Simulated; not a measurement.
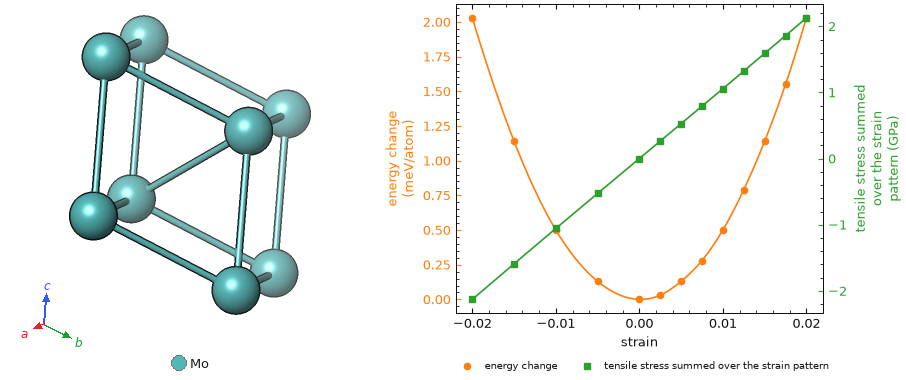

The plot gives the computed energy change and tensile stress summed over the strain pattern against strain for Mo, space group Im-3m (No. 229). The cell is drawn beside the plot.

Starting cell:
```yaml
crystal:
  lattice:
    - [-1.56465, 1.56465, 1.56465]
    - [1.56465, -1.56465, 1.56465]
    - [1.56465, 1.56465, -1.56465]
  atoms:
    - { symbol: Mo, position: [0.00000, 0.00000, 0.00000] }
```

How it was computed, with an electronic-structure code: homogeneous strain of a crystal along one Voigt pattern with engineering shear, fractional coordinates fixed, by plane-wave density functional theory with PAW datasets, free energies less that of the undisturbed cell; scalar-relativistic. Level: PBEsol, no spin polarisation.

- wave cutoff: 420 eV
- k mesh: 26×26×26
- occupations: Gaussian
- smearing width: 0.15 eV
- k shift: (0, 0, 0) (mesh steps)
- start: relaxed
- strain pattern: (0, 0, 0, 0, 1, 0) (xx yy zz yz xz xy with engineering shear)

The points at strain −0.015, −0.005, 0.01 and 0.02 follow from computed ones by symmetry.

> At which strain is the energy change least?

The lowest computed point is at strain 0.0000 (0.00 meV/atom).

> Read off the course of the tensile stress summed over the strain pattern.

It rises from −2.128 GPa at strain −0.0200 to 2.128 GPa at 0.0200, and changes sign near 0.0000.

> Which elastic constant follows from the slope of the stress, and how large is it?

The slope of stress against strain at the start, which at zero pressure is the clamped-ion constant C55, is 105 GPa.

Time and hardware: 9 of the runs behind this (PBEsol single point) took 3.5 to 65 s of wall time each (median 50 s), on 1 to 2 threads of Arm Neoverse V1 or Intel Xeon at 2.5 GHz (Skylake/Cascade Lake). Launch command of the longest: `dft run input.yaml --threads 1 --pin off --max-ram 2560MiB --backend cpu --events-out ev --progress --plain --runs-dir out`. The hosts were shared, and the program was a development build.
